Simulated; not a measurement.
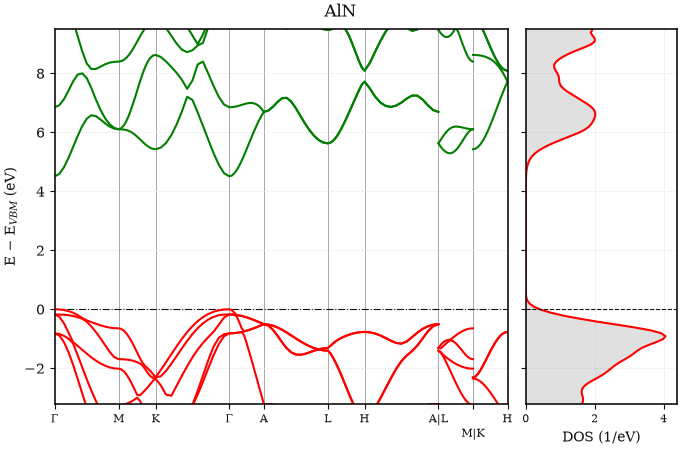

Band structure and density of states. Energies are counted from the top of the valence band. The DOS curve is built from the levels of the k mesh with Gaussians 0.55 eV wide, which also blur the band edges; ripples of that width can come from the mesh.

**What lattice type does the k path imply?**

A hexagonal (primitive) lattice: the path Γ–M–K–Γ–A–L–H–A|L–M|K–H runs through the special points of its Brillouin zone.

Structure: wurtzite AlN, space group P6_3mc, 4 atoms in the cell; a = 3.113 Å, c = 4.981 Å (hexagonal axes).

Method: BLYP, built-in PAW, no spin polarisation, no spin-orbit coupling, 10×10×6 k mesh, 420 eV cutoff.

**Metal, semiconductor or insulator, and what is the gap?**

The bands leave a gap. The gap along this path is 4.51 eV and direct: both edges lie at Γ.

**How many bands meet at the valence-band top?**

The top valence level at Γ is a single band, not degenerate (spin aside). The next level lies only 0.18 eV lower.

**What are the direct gaps at M, A and K?**

The direct gaps are 6.75 eV at M, 7.20 eV at A and 7.74 eV at K.

The PAW data sets were made with another functional. LDA, GGA and most meta-GGA functionals understate gaps. The cell is at 7 GPa in this functional.

Cost: the BLYP band structure behind this (4 atoms in its input) took 11 s of wall time on 2 threads of Intel Xeon at 2.5 GHz (Skylake/Cascade Lake), with a peak memory of 0.36 GiB. The command was `dft run input.yaml --threads 2 --pin off --max-ram 5632MiB --backend cpu --events-out ev --progress --plain --runs-dir out`. The host was shared with other jobs. The program was a development build.
